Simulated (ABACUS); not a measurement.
Geometry relaxation of Ta (part 1 of 2)

Ta (Fm-3m, 1 atom in the cell), computed with Kohn-Sham DFT of a periodic cell, PBE, PseudoDojo NC SR 0.4.1 PBE standard, no spin polarisation (ABACUS 3.10.1).

The structure derives from an entry of the Crystallography Open Database. It belongs to a series of runs on one base structure; here: pressure_kbar = 0.

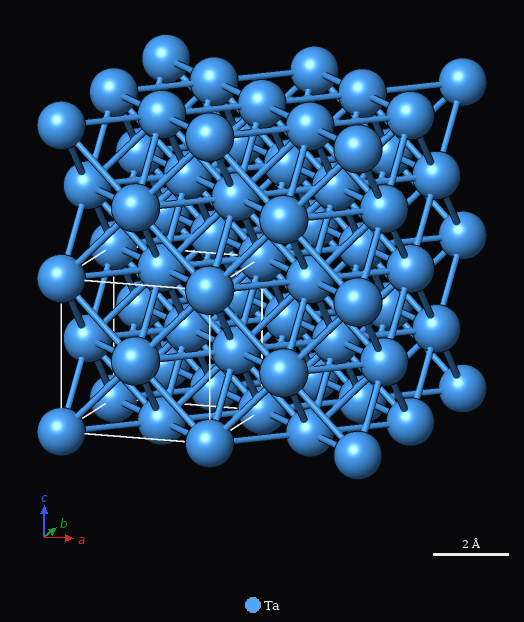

*The starting structure (ball-and-stick view of the cell 4 times as large as that of the calculation, set on its symmetry axes, repeated 2 × 2 × 2, seen slightly off an axis). An atom can appear more than once, as a periodic image.*

Input:
```
INPUT_PARAMETERS
suffix              Ta
calculation         cell-relax
basis_type          lcao
pseudo_dir          ./
orbital_dir         ./
symmetry            1
dft_functional      pbe
ecutwfc             100
pseudo_rcut         7
nspin               1
nbands              11
ks_solver           genelpa
smearing_method     fd
smearing_sigma      0.00367493
scf_thr             1e-07
scf_nmax            100
mixing_type         broyden
mixing_beta         0.7
cal_force           1
cal_stress          1
out_mul             1
relax_nmax          60
force_thr_ev        0.02
relax_method        cg
out_stru            1
stress_thr          0.5
```

File STRU:
```
ATOMIC_SPECIES
Ta 180.9479 Ta.upf

NUMERICAL_ORBITAL
Ta_confined-atom_7au_3s2p2d1f.orb

LATTICE_CONSTANT
5.6389250238

LATTICE_VECTORS
0.0000000000 0.7071067812 0.7071067812
0.7071067812 0.0000000000 0.7071067812
0.7071067812 0.7071067812 0.0000000000

ATOMIC_POSITIONS
Cartesian

Ta
0.0
1
0.0000000000 0.0000000000 0.0000000000 1 1 1
```

File KPT:
```
K_POINTS
0
Gamma
8 8 8 0 0 0
```

Command:
```bash
OMP_NUM_THREADS=1 mpirun -np 4 abacus > log
```

What the program printed:
```
ABACUS v3.10.1

               Atomic-orbital Based Ab-initio Computation at UStc

 ------------------------------------------------------------------------------------

 READING GENERAL INFORMATION
                           global_out_dir = OUT.Ta/
                           global_in_card = INPUT
                               pseudo_dir = ./
                              orbital_dir = ./
                                    DSIZE = 4
                                    GSIZE = 1

 READING UNITCELL INFORMATION
                                    ntype = 1
                  lattice constant (Bohr) = 5.63893
              lattice constant (Angstrom) = 2.98399

 READING ATOM TYPE 1
                               atom label = Ta
                      L=0, number of zeta = 3
                      L=1, number of zeta = 2
                      L=2, number of zeta = 2
                      L=3, number of zeta = 1
             number of atom for this type = 1

                        TOTAL ATOM NUMBER = 1
CARTESIAN COORDINATES ( UNIT =       5.638925023800 Bohr ).
    atom                   x                   y                   z     mag                  vx                  vy                  vz
tauc_Ta1            0.0000000000        0.0000000000        0.0000000000  0.0000        0.0000000000        0.0000000000        0.0000000000

                          Volume (Bohr^3) = 126.787
                             Volume (A^3) = 18.7878

 Lattice vectors: (Cartesian coordinate: in unit of a_0)
                   +0           +0.707107           +0.707107
            +0.707107                  +0           +0.707107
            +0.707107           +0.707107                  +0
 Reciprocal vectors: (Cartesian coordinate: in unit of 2 pi/a_0)
            -0.707107           +0.707107           +0.707107
            +0.707107           -0.707107           +0.707107
            +0.707107           +0.707107           -0.707107
 The esolver type has been set to : ksdft_lcao

                PAO radial cut off (Bohr) = 7

 Read in pseudopotential file is Ta.upf
                     pseudopotential type = NC
          exchange-correlation functional = PBE
                 nonlocal core correction = 1
                        valence electrons = 13
                                     lmax = 3
                           number of zeta = 4
                     number of projectors = 8
                           L of projector = 0
                           L of projector = 0
                           L of projector = 1
                           L of projector = 1
                           L of projector = 2
                           L of projector = 2
                           L of projector = 3
                           L of projector = 3
     initial pseudo atomic orbital number = 10

 SETUP THE ELECTRONS NUMBER
            electron number of element Ta = 13
      total electron number of element Ta = 13
            AUTOSET number of electrons:  = 13
                           occupied bands = 7
                                   NLOCAL = 26
                                   NBANDS = 11
                                   NBANDS = 11
                                   NLOCAL = 26

%%%%%%%%%%%%%%%%%%%%%%%%%%%%%%%%%%%%%%%%%%%%%%%%%%%%%%%%%%%%%%%%%%%%%%%%%%%%%%%%%%%%%%%%%%%%%%%%%%%%%%%%%%
 Warning: the number of valence electrons in pseudopotential > 5 for Ta: [Xe] 4f14 5d3 6s2
 Pseudopotentials with additional electrons can yield (more) accurate outcomes, but may be less efficient.
 If you're confident that your chosen pseudopotential is appropriate, you can safely ignore this warning.
%%%%%%%%%%%%%%%%%%%%%%%%%%%%%%%%%%%%%%%%%%%%%%%%%%%%%%%%%%%%%%%%%%%%%%%%%%%%%%%%%%%%%%%%%%%%%%%%%%%%%%%%%%

 SETUP THE PLANE WAVE BASIS
 energy cutoff for charge/potential (unit:Ry) = 400
            fft grid for charge/potential = [ 36, 36, 36 ]
                        fft grid division = [ 3, 3, 3 ]
        big fft grid for charge/potential = [ 12, 12, 12 ]
                                     nbxx = 432
                                     nrxx = 11664

 SETUP PLANE WAVES FOR CHARGE/POTENTIAL
                    number of plane waves = 17153
                         number of sticks = 871

 PARALLEL PW FOR CHARGE/POTENTIAL
     PROC   COLUMNS(POT)             PW
        1            217           4288
        2            217           4288
        3            218           4288
        4            219           4289
 --------------- sum -------------------
        4            871          17153
                            number of |g| = 213
                                  max |g| = 322
                                  min |g| = 1.5

----------- Double Check Mixing Parameters Begin ------------
mixing_type: broyden
mixing_beta: 0.7
mixing_gg0: 1
mixing_gg0_min: 0.1
mixing_ndim: 8
----------- Double Check Mixing Parameters End ------------

 LATTICE VECTORS: (CARTESIAN COORDINATE: IN UNIT OF A0)
                   +0           +0.707107           +0.707107
            +0.707107                  +0           +0.707107
            +0.707107           +0.707107                  +0
                       right hand lattice = 1
                                   NORM_A = 1
                                   NORM_B = 1
                                   NORM_C = 1
                           ALPHA (DEGREE) = 60
                           BETA  (DEGREE) = 60
                           GAMMA (DEGREE) = 60

 The lattice vectors have been changed (STRU_SIMPLE.cif)

(for optimal symmetric configuration:)
                             BRAVAIS TYPE = 3
                     BRAVAIS LATTICE NAME = 03. Cubic F (face-centered)
                                    ibrav = 3
                                    IBRAV = 3
                                  BRAVAIS = FACE CENTERED CUBIC
                       LATTICE CONSTANT A = 1.41421
Original cell was already a primitive cell.
                        ROTATION MATRICES = 48
              PURE POINT GROUP OPERATIONS = 48
                   SPACE GROUP OPERATIONS = 48
                              POINT GROUP = O_h
               POINT GROUP IN SPACE GROUP = O_h

 SETUP K-POINTS
                                    nspin = 1
                   Input type of k points = Monkhorst-Pack(Gamma)
                                   nkstot = 512
                       right hand lattice = 1
(for reciprocal lattice: )
                             BRAVAIS TYPE = 2
                     BRAVAIS LATTICE NAME = 02. Cubic I (body-centered)
                                    ibrav = 2
                       right hand lattice = 1
(for k-lattice: )
                             BRAVAIS TYPE = 2
                     BRAVAIS LATTICE NAME = 02. Cubic I (body-centered)
                                    ibrav = 2
                       right hand lattice = 1
                        ROTATION MATRICES = 48
                               nkstot_ibz = 29
K-POINTS REDUCTION ACCORDING TO SYMMETRY
     IBZ    DIRECT_X    DIRECT_Y    DIRECT_Z  WEIGHT  ibz2bz
       1  0.00000000  0.00000000  0.00000000  0.0020       0
       2  0.12500000  0.12500000  0.12500000  0.0156       1
       3  0.25000000  0.25000000  0.25000000  0.0156       2
       4  0.37500000  0.37500000  0.37500000  0.0156       3
       5  0.50000000  0.50000000  0.50000000  0.0078       4
       6  0.12500000  0.12500000  0.00000000  0.0117       9
       7  0.25000000  0.25000000  0.12500000  0.0469      10
       8  0.37500000  0.37500000  0.25000000  0.0469      11
       9  0.50000000  0.50000000  0.37500000  0.0469      12
      10  0.50000000  0.37500000  0.37500000  0.0469      13
      11  0.37500000  0.25000000  0.25000000  0.0469      14
      12  0.12500000  0.12500000  0.25000000  0.0234      15
      13  0.25000000  0.25000000  0.00000000  0.0117      18
      14  0.37500000  0.37500000  0.12500000  0.0469      19
      15  0.50000000  0.50000000  0.25000000  0.0469      20
      16 -0.37500000  0.37500000  0.37500000  0.0469      21
      17  0.50000000  0.25000000  0.25000000  0.0234      22
      18  0.37500000  0.37500000  0.00000000  0.0117      27
      19  0.50000000  0.50000000  0.12500000  0.0469      28
      20 -0.25000000  0.37500000  0.37500000  0.0234      29
      21  0.50000000  0.50000000  0.00000000  0.0059      36
      22  0.37500000  0.25000000  0.12500000  0.0469      83
      23  0.50000000  0.37500000  0.25000000  0.0938      84
      24  0.50000000  0.37500000 -0.37500000  0.0469      85
      25  0.50000000  0.37500000  0.12500000  0.0469      92
      26  0.50000000  0.37500000 -0.25000000  0.0938      93
      27 -0.37500000  0.37500000  0.25000000  0.0469      94
      28 -0.12500000  0.50000000  0.37500000  0.0234     101
      29  0.50000000  0.25000000 -0.25000000  0.0117     166

                               nkstot now = 29
[... K-POINTS DIRECT COORDINATES: 29 rows ...]

           k-point number in this process = 29
       minimum distributed K point number = 29
[... stars of the k points ...]

[... K-POINTS CARTESIAN COORDINATES: 29 rows ...]

[... K-POINTS DIRECT COORDINATES: 29 rows ...]

 SETUP PLANE WAVES FOR WAVE FUNCTIONS
     energy cutoff for wavefunc (unit:Ry) = 100
              fft grid for wave functions = [ 36, 36, 36 ]
                    number of plane waves = 2891
                         number of sticks = 265

 PARALLEL PW FOR WAVE FUNCTIONS
     PROC   COLUMNS(POT)             PW
        1             66            722
        2             66            722
        3             66            724
        4             67            723
 --------------- sum -------------------
        4            265           2891

 SET NONLOCAL PSEUDOPOTENTIAL PROJECTORS
 max number of nonlocal projetors among all species is 8

 -------------------------------------------
 STEP OF RELAXATION : 1
 -------------------------------------------

 SETUP SEARCHING RADIUS FOR PROGRAM TO SEARCH ADJACENT ATOMS
                  longest orb rcut (Bohr) = 7
   longest nonlocal projector rcut (Bohr) = 2.3
                     search radius (Bohr) = 18.6
              searching radius is (Bohr)) = 18.6
         searching radius unit is (Bohr)) = 5.64
                         PeriodicBoundary = 1
                        Radius(unit:lat0) = 3.3
                                   glayer = [ 6, 6, 6 ]
                             glayer_minus = [ 5, 5, 5 ]

Find the coordinate range of the input atom(unit:lat0).
                                  min_tau = [ -7.07, -7.07, -7.07 ]
                                  max_tau = [ 7.07, 7.07, 7.07 ]
                                BoxNumber = [ 11, 11, 11 ]

 SETUP EXTENDED REAL SPACE GRID FOR GRID INTEGRATION
                          real space grid = [ 36, 36, 36 ]
                 big cell numbers in grid = [ 12, 12, 12 ]
             meshcell numbers in big cell = [ 3, 3, 3 ]
                        extended fft grid = [ 19, 19, 19 ]
                dimension of extened grid = [ 51, 51, 51 ]
                            UnitCellTotal = 125
              Atom number in sub-FFT-grid = 1
    Local orbitals number in sub-FFT-grid = 26
                                ParaV.nnr = 15717
                                 init_chg = atomic

 LCAO ALGORITHM --------------- ION=   1  ELEC=   1--------------------------------

 Density error is 0.0575462573872
----------------------------------------------------------
     Energy           Rydberg                 eV
----------------------------------------------------------
 E_KohnSham     -130.1819298367      -1771.2160224153
 E_Harris       -131.1863538835      -1784.8819126597
 E_Fermi        1.3441610460         18.2882492552
----------------------------------------------------------

 LCAO ALGORITHM --------------- ION=   1  ELEC=   2--------------------------------

 Density error is 0.01186223974
----------------------------------------------------------
     Energy           Rydberg                 eV
----------------------------------------------------------
 E_KohnSham     -130.1858765328      -1771.2697199703
 E_Harris       -130.2626499029      -1772.3142752587
 E_Fermi        1.3205031759         17.9663674188
----------------------------------------------------------

 LCAO ALGORITHM --------------- ION=   1  ELEC=   3--------------------------------

 Density error is 0.00239899029772
----------------------------------------------------------
     Energy           Rydberg                 eV
----------------------------------------------------------
 E_KohnSham     -130.1858986304      -1771.2700206236
 E_Harris       -130.1867942123      -1771.2822056402
 E_Fermi        1.3186484765         17.9411329389
----------------------------------------------------------

 LCAO ALGORITHM --------------- ION=   1  ELEC=   4--------------------------------

 Density error is 5.44015285219e-05
----------------------------------------------------------
     Energy           Rydberg                 eV
----------------------------------------------------------
 E_KohnSham     -130.1858988847      -1771.2700240831
 E_Harris       -130.1862433779      -1771.2747111538
 E_Fermi        1.3186811888         17.9415780130
----------------------------------------------------------

 LCAO ALGORITHM --------------- ION=   1  ELEC=   5--------------------------------

 Density error is 8.89912603181e-06
----------------------------------------------------------
     Energy           Rydberg                 eV
----------------------------------------------------------
 E_KohnSham     -130.1858988856      -1771.2700240961
 E_Harris       -130.1857571750      -1771.2680960240
 E_Fermi        1.3186728472         17.9414645201
----------------------------------------------------------

 LCAO ALGORITHM --------------- ION=   1  ELEC=   6--------------------------------

 Density error is 5.48668205172e-07
```
